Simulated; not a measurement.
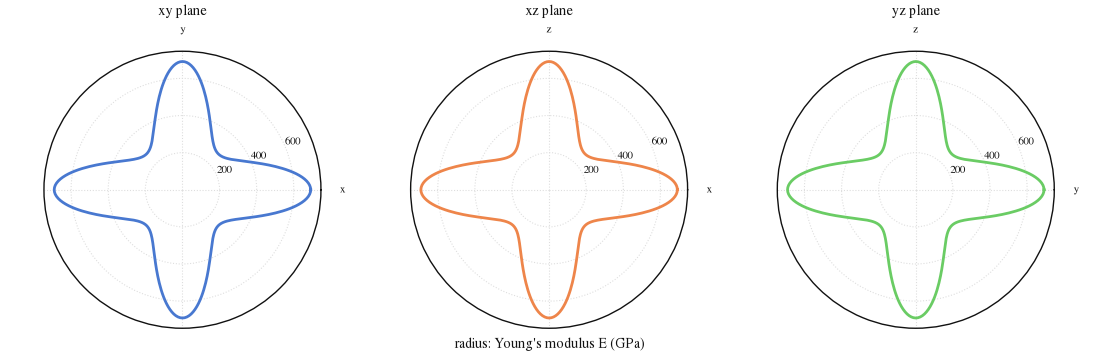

The figure shows the Young's modulus as a function of direction in the xy, xz and yz planes for NbN, space group Fm-3m (No. 225).

Cell as given: a = 3.089 Å, b = 3.089 Å, c = 3.089 Å, α = 60.00°, β = 60.00°, γ = 60.00°; 2 atoms.

Calculation: elastic stress-strain coefficients at zero temperature from small strains of the given cell, Voigt order xx yy zz yz xz xy, Cartesian axes of the cell vectors; plane waves with PAW datasets, Γ-centred k mesh. Level: PBEsol, no spin polarisation.

- wave cutoff: 420 eV
- k mesh: 16×16×16
- occupations: Fermi–Dirac
- smearing width: 0.15 eV
- ions: relaxed
- strain amplitude: 0.005

This calculation gives: bulk modulus 344.7 GPa, shear modulus 141.3 GPa, least Young's modulus over all directions 227.4 GPa and largest 691.0 GPa.

Now the cell is compressed by 3.2 % in volume, to 10.09 Å³/atom. What happens?

The bulk modulus rises from 344.7 to 396.0 GPa (+15 %), the shear modulus rises from 141.3 to 155.0 GPa (+10 %), the least Young's modulus over all directions rises from 227.4 to 235.9 GPa (+3.7 %) and the largest rises from 691.0 to 804.9 GPa (+16 %). The shift of the bulk modulus amounts to a pressure derivative K′ = −d ln K/d ln V of 4.28.

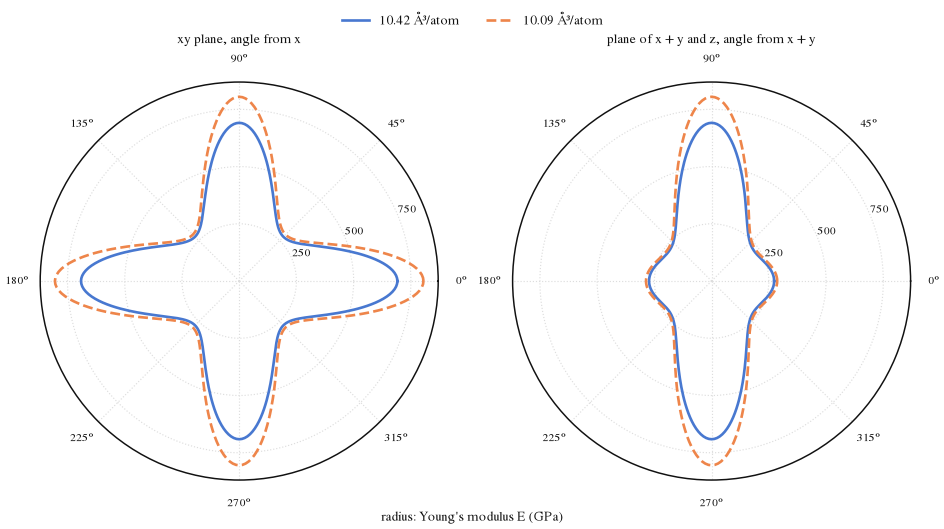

The two results together.

For both, limits of the calculation: metal sensitive to the k mesh.

Run times: of two timed runs behind this (PBEsol elastic-constant; inputs of 2 atoms), the shorter needed 58 s of wall time and the longer 59 s, on one thread of AMD EPYC 7R43 (Zen 3). Launch command: `dft run input.yaml --threads 1 --pin off --max-ram 3072MiB --backend cpu --events-out ev --progress --plain --runs-dir out`. The hosts were shared, so the times are rough. The program was a development build.
